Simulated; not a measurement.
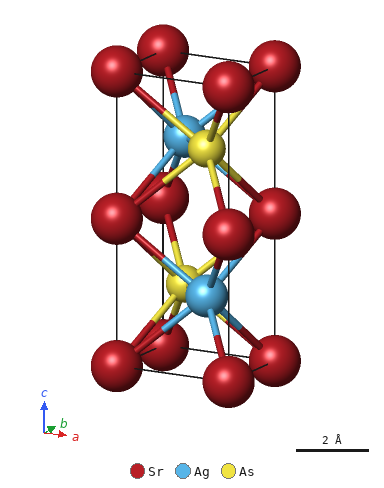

Ball-and-stick drawing of the structure, looking slightly off an axis. Atoms at the boundary of the conventional unit cell (the box) are drawn once for each face, edge or corner they touch. Cell: a = 4.529 Å, b = 4.529 Å, c = 8.291 Å, α = 90.00°, β = 90.00°, γ = 120.00°.

- The solid is SrAgAs.
- The structure has P6_3/mmc (No. 194) symmetry and a primitive hexagonal lattice.
- Its structure type: ZrBeSi type.
- The cell holds 6 atoms (2 Sr, 2 Ag, 2 As), Z = 2.
- The Sr atoms are each bonded to six Ag and six As (about 3.3 Å to Ag, 3.3 Å to As). Ag is linked to six Sr and three As (about 3.3 Å to Sr, 2.6 Å to As). Each As atom has six Sr and three Ag (about 3.3 Å to Sr, 2.6 Å to Ag) around it.
- With all bonds counted the structure is a three-dimensional framework. Leaving out the bonds to Sr, what remains is AgAs layers parallel to (001).

The model was built from a structure as deposited in the Crystallography Open Database. Earlier steps of the study may have refined or changed the cell and positions. It was run through an electronic-structure code as a DFT input.

The PBE single point behind this (6 atoms in its input) took 6 s (wall time) on one thread (processor not recorded). The program was a development build.
